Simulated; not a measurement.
A series of calculations on Cd2SeS

### A change

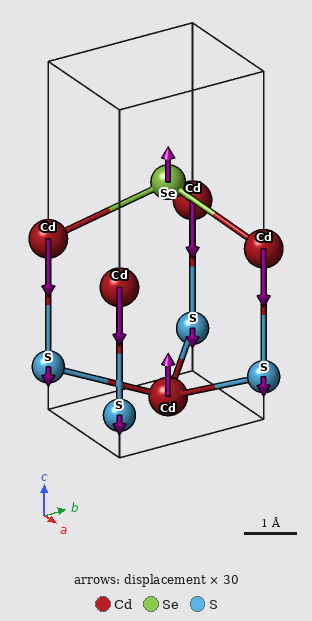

A symmetric starting cell of Cd₂SeS. The purple arrows show how the atoms are displaced (without the part that the change of the cell carries along), magnified 30 times. Besides, the cell is strained by −4.7 % along c and −1.7 % across it (volume −8.0 %). Style: ball-and-stick. Shown: the cell of the calculation, slightly off an axis.

Level of theory: DFT PBE, scalar-relativistic, plane waves, PAW. (plane-wave cutoff 420 eV; k-point mesh 9 × 9 × 6; occupations gaussian; smearing width 0.05 eV; no spin polarisation)

**Describe the displacements and the computed response.**

Atoms are displaced by up to 0.04 Å (root mean square over those that move 0.03 Å) relative to the cell: S 0.01 Å along −c, Se 0.02 Å along +c. No relaxation follows. The starting cell wasn't computed here and needn't be at equilibrium, so the pressure needn't be due to the change alone. The pressure is 4.6 GPa (not all of it need come from the change, since the unchanged cell can be under pressure at this level too). The principal stresses (compression positive) are 7.5 GPa along c and 3.2 GPa across it. The largest force is 0.61 eV/Å, on a Cd atom. The forces point partly back along the displacements (cosine −0.46). Among the bonded contacts that change: Cd–S 2.578 → 2.430 Å, Cd–Se 2.690 → 2.568 Å, Cd–S 2.604 → 2.539 Å, Cd–Se 2.657 → 2.624 Å. The space group stays P3m1 (No. 156).

### A change

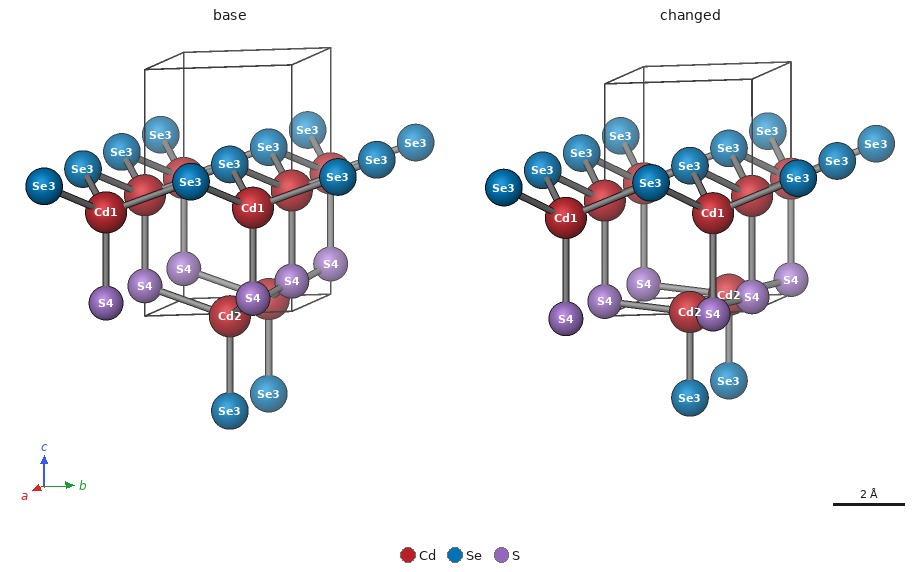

Left: a symmetric starting cell of Cd$_{2}$SeS. Right: the same structure after one change, at the same scale. The picture is a ball-and-stick view of the cell of the calculation, repeated 2 × 1 × 1 with one cell outlined, seen slightly off an axis.

These are results of an electronic-structure code, DFT PBE, scalar-relativistic, plane waves, PAW, not measurements. (plane-wave cutoff 420 eV; k-point mesh 9 × 9 × 6; occupations gaussian; smearing width 0.05 eV; no spin polarisation)

### What was changed?

The cell is strained by −5.8 % along c and +0.2 % across it (volume −5.4 %) and atoms are displaced by up to 0.39 Å (root mean square over those that move 0.24 Å) relative to the cell: Cd2 0.13 Å along +c, S4 0.39 Å along −c, Se3 0.22 Å along +c. No relaxation follows. The starting cell wasn't computed here and needn't be at equilibrium, so the pressure needn't be due to the change alone.

### How do the computed properties respond?

The pressure is 3.4 GPa (not all of it need come from the change, since the unchanged cell can be under pressure at this level too). The principal stresses (compression positive) are 5.7 GPa along c and 2.2 GPa across it. The largest force is 3 eV/Å, on Se3, along −c. The forces point partly back along the displacements (cosine −0.67). Near-neighbour distances before and after: Cd–S 2.578 → 2.867 Å, Cd–Se 2.690 → 2.444 Å, Cd–S 2.604 → 2.497 Å, Cd–Se 2.657 → 2.707 Å. The space group stays P3m1 (No. 156).

### Distortion

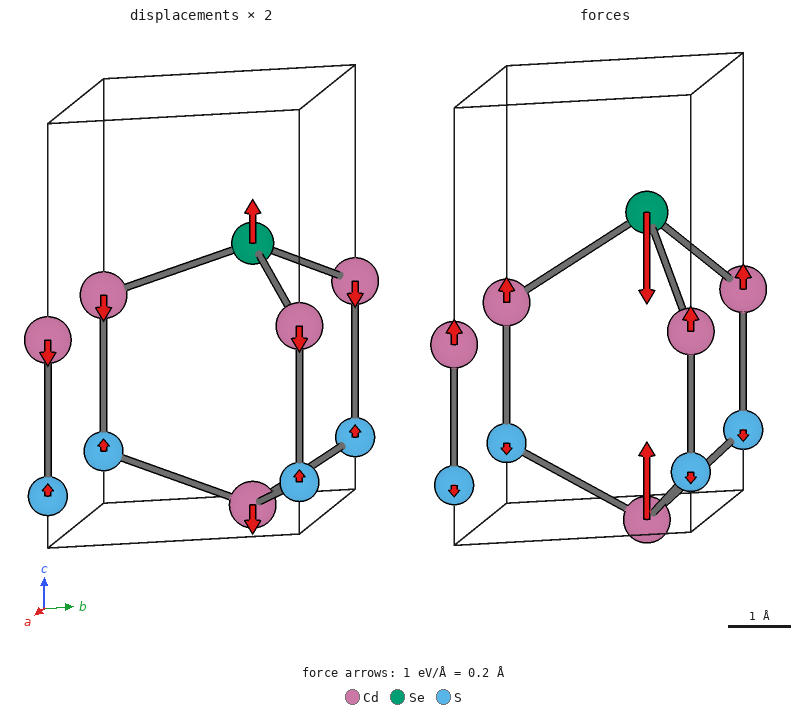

Left: a symmetric starting cell of Cd2SeS, with red arrows for the displacements applied to it (without the part that the change of the cell carries along). Right: the displaced structure with the computed forces. Besides, the cell is strained by +3.1 % along c and −5.9 % across it (volume −8.8 %). The picture is a ball-and-stick view of the cell of the calculation, seen slightly off an axis.

These are results of DFT PBE, scalar-relativistic, plane waves, PAW, not measurements. (plane-wave cutoff 420 eV; k-point mesh 9 × 9 × 6; occupations gaussian; smearing width 0.05 eV; no spin polarisation)

How do the forces relate to the distortion?

Atoms are displaced by up to 0.37 Å (root mean square over those that move 0.26 Å) relative to the cell: S 0.11 Å along +c, Se 0.37 Å along +c. No relaxation follows. The starting cell wasn't computed here and needn't be at equilibrium, so the pressure needn't be due to the change alone. Among the bonded contacts that change: Cd–Se 2.690 → 2.147 Å, Cd–S 2.578 → 2.322 Å, Cd–Se 2.657 → 2.817 Å, Cd–S 2.604 → 2.614 Å. The space group stays P3m1 (No. 156). The pressure is 8.8 GPa (not all of it need come from the change, since the unchanged cell can be under pressure at this level too). The principal stresses (compression positive) are 23.4 GPa along c and 1.5 GPa across it. The largest force is 7.7 eV/Å, on the Se atom, along −c. The forces mostly point back along the displacements (cosine −0.96).

### Distortion

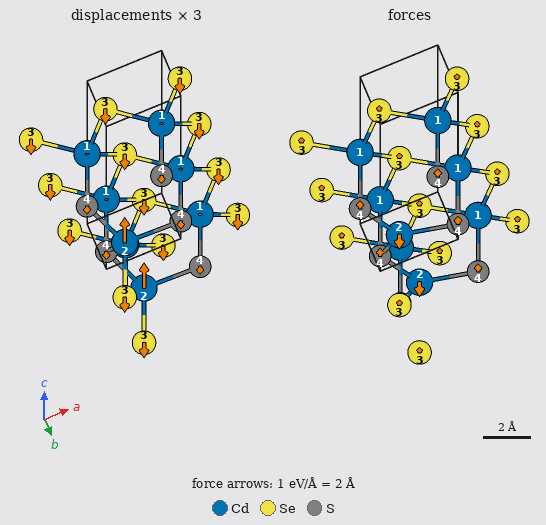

Left: a symmetric starting cell of Cd2SeS, with orange arrows for the displacements applied to it (without the part that the change of the cell carries along). Right: the displaced structure with the computed forces. Besides, the cell is strained by +2.9 % along c and +4.4 % across it (volume +12.3 %). Style: ball-and-stick. Shown: the cell of the calculation, repeated 1 × 2 × 1 with one cell outlined, from a free direction.

Computed with DFT PBE, scalar-relativistic, plane waves, PAW. (plane-wave cutoff 420 eV; k-point mesh 9 × 9 × 6; occupations gaussian; smearing width 0.05 eV; no spin polarisation)

Where do the forces point?

Atoms are displaced by up to 0.42 Å (root mean square over those that move 0.26 Å) relative to the cell: Cd2 0.42 Å along +c, S4 0.13 Å along −c, Se3 0.26 Å along −c. No relaxation follows. The starting cell wasn't computed here and needn't be at equilibrium, so the pressure needn't be due to the change alone. The pressure is −3.4 GPa (not all of it need come from the change, since the unchanged cell can be under pressure at this level too). The principal stresses (compression positive) are −3.1 GPa along c and −3.5 GPa across it. The largest force is 0.37 eV/Å, on Cd2, along −c. The forces mostly point back along the displacements (cosine −0.96). Some distances before and after: Cd–Se 2.690 → 3.451 Å, Cd–S 2.578 → 2.758 Å, Cd–Se 2.657 → 2.697 Å. The space group stays P3m1 (No. 156).

Timing: 4 timed runs behind this (PBE single point; inputs of 4 atoms) took 30 to 45 s of wall time each, on one thread (processor not recorded). Launch command: `dft run input.yaml --threads 1 --pin off --max-ram 1331MiB --backend cpu --events-out ev --progress --plain --runs-dir out`. The program was a development build.
